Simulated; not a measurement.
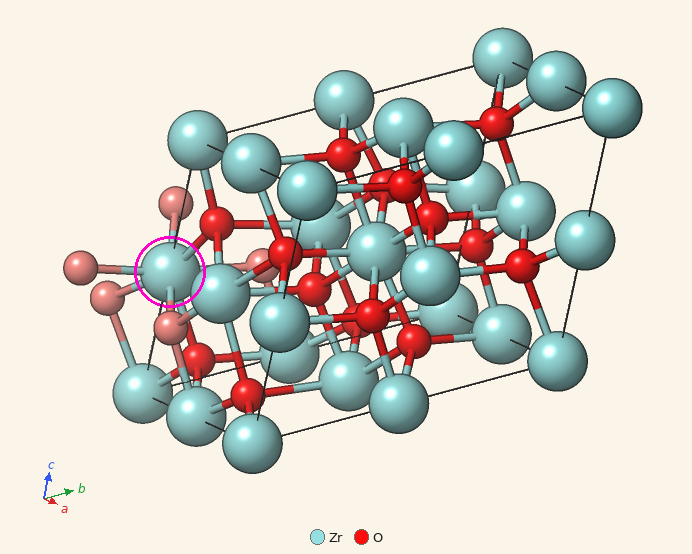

A ball-and-stick rendering, viewed slightly off an axis. Thin lines show the simulation cell, with boundary atoms drawn in all their periodic places. The neighbours of the ringed atom that lie outside the box are added in fainter colours.

Edges and angles: a = 7.235 Å, b = 7.235 Å, c = 7.235 Å, α = 60.00°, β = 60.00°, γ = 60.00°.

Bond cut-offs: O–Zr up to 2.66 Å (cut-off distances).

The composition is Zr₈O₁₅.

### What surrounds each O atom?

Each O has four Zr in a distorted tetrahedral arrangement at about 2.0 to 2.5 Å.

### Identify the circled atom and its coordination.

It is a zirconium atom, bonded to seven O at about 2.1 Å.

### Does the bonding give isolated units, chains, sheets or a framework?

The bonds build a three-dimensional framework.

The model was built from a structure listed in the Materials Project, repeated into a supercell with a point defect put in. The atoms were relaxed in a fixed cell with the program, DFT PBE, scalar-relativistic, plane waves, PAW.

Cost: the PBE relaxation behind this (23 atoms in its input) took 44 s (wall time) on 4 threads of Arm Neoverse V1, with a peak memory of 1 GiB. The command was `dft run input.yaml --threads 4 --pin off --max-ram 10240MiB --backend cpu --events-out ev --progress --plain --runs-dir out`. The host was shared, and the program was a development build.
